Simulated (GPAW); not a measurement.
System: HoSb (space group Fm-3m).

How it was computed, with GPAW 26.7.0: PAW DFT in plane waves, on a grid or in atomic orbitals, collinear spins; energies at scaled volumes of the given cell, shape and fractions fixed, counted from the fit's minimum, third-order Birch-Murnaghan fit. All runs: collinear spin.

- k mesh: 5×5×5
- occupations: Fermi–Dirac
- smearing width: 0.05 eV
- potentials: GPAW PAW data sets (gpaw data 1.2.1)
- wave cutoff: 800 eV

What does the calculation give for the energy against volume, with one curve for each functional? The cases: r2SCAN + D3(BJ); rSCAN; vdW-DF-cx; r2SCAN + D4.

The fitted equilibrium volumes, smallest first, are vdW-DF-cx 29.657, r2SCAN + D3(BJ) 29.710, r2SCAN + D4 29.963, rSCAN 30.311 Å³/atom. The fitted bulk moduli, smallest first, are vdW-DF-cx 52.0, rSCAN 55.0, r2SCAN + D4 56.8, r2SCAN + D3(BJ) 57.8 GPa.

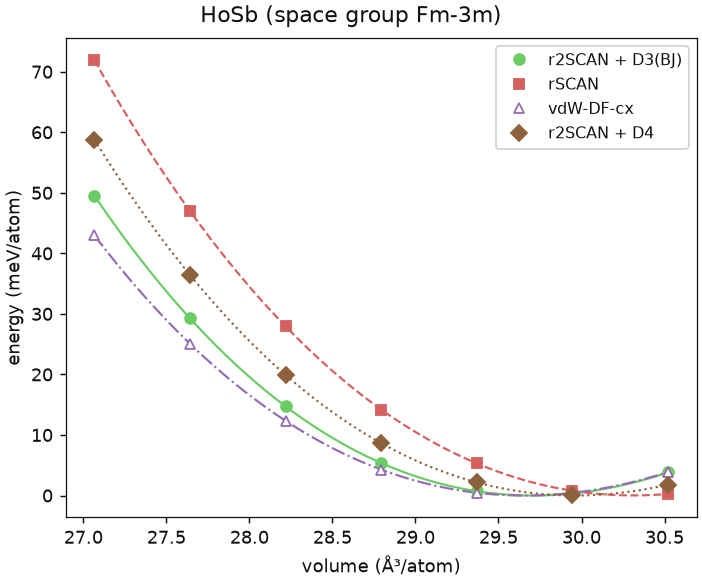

Note: compensation charges of f shells cut short; the fit and the printed pressures don't fully agree, or the minimum lies near the end of the range (r2SCAN + D3(BJ), rSCAN, r2SCAN + D4); may lie on a higher state.

Wall-clock times with 2 atoms in the input: vdW-DF-cx equation of state, 8.7 min; rSCAN equation of state, 12 min; r2SCAN+D4 equation of state, 13 min; r2SCAN+D3(BJ) equation of state, 30 min. They ran on one thread of various AMD EPYC, Arm Neoverse and Intel Xeon processors. This isn't a like-for-like benchmark. The hosts were shared with other jobs.
